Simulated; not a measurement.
A periodic structure is given below.

```cif
data_structure
_symmetry_space_group_name_H-M 'P 1'
_symmetry_Int_Tables_number 1
_cell_length_a 2.7310
_cell_length_b 2.7310
_cell_length_c 4.4285
_cell_angle_alpha 90.000
_cell_angle_beta 90.000
_cell_angle_gamma 120.000
_cell_volume 28.60
loop_
_atom_site_label
_atom_site_type_symbol
_atom_site_fract_x
_atom_site_fract_y
_atom_site_fract_z
_atom_site_occupancy
Rh1 Rh 0.66667 0.33333 0.75000 1
Rh2 Rh 0.33333 0.66667 0.25000 1
```

What crystal do these data define?

Answer. The element is rhodium. The atoms follow space group P6_3/mmc (No. 194); the Bravais lattice is primitive hexagonal. The prototype is hexagonal close-packed (Mg type). The cell holds two atoms. Each Rh is bonded to twelve Rh in an anticuboctahedral arrangement at 2.72 to 2.73 Å. The bonds build a three-dimensional framework.

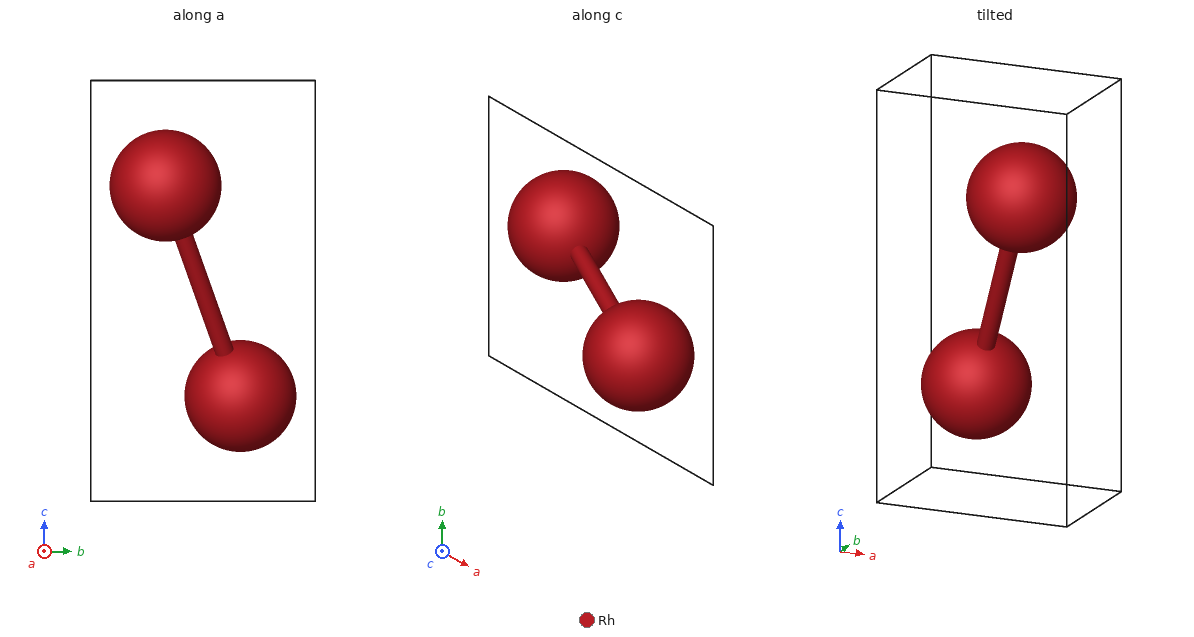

The figure gives a ball-and-stick picture of the atoms, viewed along the a axis, along the c axis and slightly off an axis. The conventional unit cell is drawn as a box. Colours: rhodium red.

It goes back to a structure listed in the Materials Project. Earlier steps of the study may have refined or changed the cell and positions. An electronic-structure calculation with the program was run on it.

At this level of theory the cell isn't at rest (stretched, at -14 GPa), so its distances can differ from those at equilibrium, the more so the softer the solid.

Timing: the PBEsol single point behind this (2 atoms in its input) took 1.3 s (wall time) on one thread (processor not recorded). The program was a development build.
